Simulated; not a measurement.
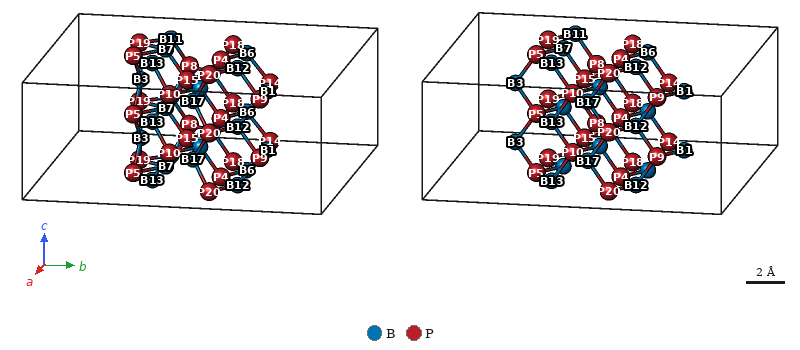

Two geometries of a wire of composition BP, drawn at one scale. One is the start of a relaxation, the other its converged end. The picture is a ball-and-stick view of the 2 repeat of the cell, with the vacuum cut short (origin shifted), seen slightly off an axis.

The calculation used DFT PBE, scalar-relativistic, plane waves, PAW. Set-up: plane-wave cutoff 420 eV; k-point mesh 1 × 1 × 10; occupations gaussian; smearing width 0.05 eV; collinear spin; cell relaxed at fixed a, b, alpha, beta, gamma; force threshold 0.02 eV/Å; at most 45 steps.

Which one is relaxed?

Answer. The left one is the relaxed one. Case: wire along [1 1 0], 20 atoms a period. The energy falls by 4.463 eV per cell of the calculation in 22 accepted moves (26 points after the start). Largest force component: 2.8 eV/Å at the start, 0.012 eV/Å at the end. The line search rejected the trial steps at points 6, 8, 19 of the run, counted from 0. The SCF was repeated once at an unchanged geometry on a basis and grid sized afresh for the cell, which shifted the energy by 1.4 meV per cell of the calculation at most. The largest move relative to the structure's centre is that of a B atom, 1.65 Å. By element the largest moves are B 1.65 Å, P 0.61 Å. Along the periodic axis the drawn cell goes c 6.432 → 6.376 Å (−0.9 %). Near-neighbour distances that change, for instance: B–P 3.771 → 2.259 Å, B–P 3.771 → 2.446 Å, B–B 3.216 → 2.077 Å, P–P 3.216 → 2.826 Å. New near contacts form: B–P (3.77 → 2.26 Å). Among the angles between lasting bonds that change: P–B–P 109.5° → 171.6°, B–P–B 109.5° → 58.6°, B–P–B 109.5° → 74.3°. The program noted that the starting moments weren't kept. The run took 10 min on 4 threads of Intel(R) Xeon(R) 6975P-C (Granite Rapids), on a shared host, peak memory 2.1 GiB.
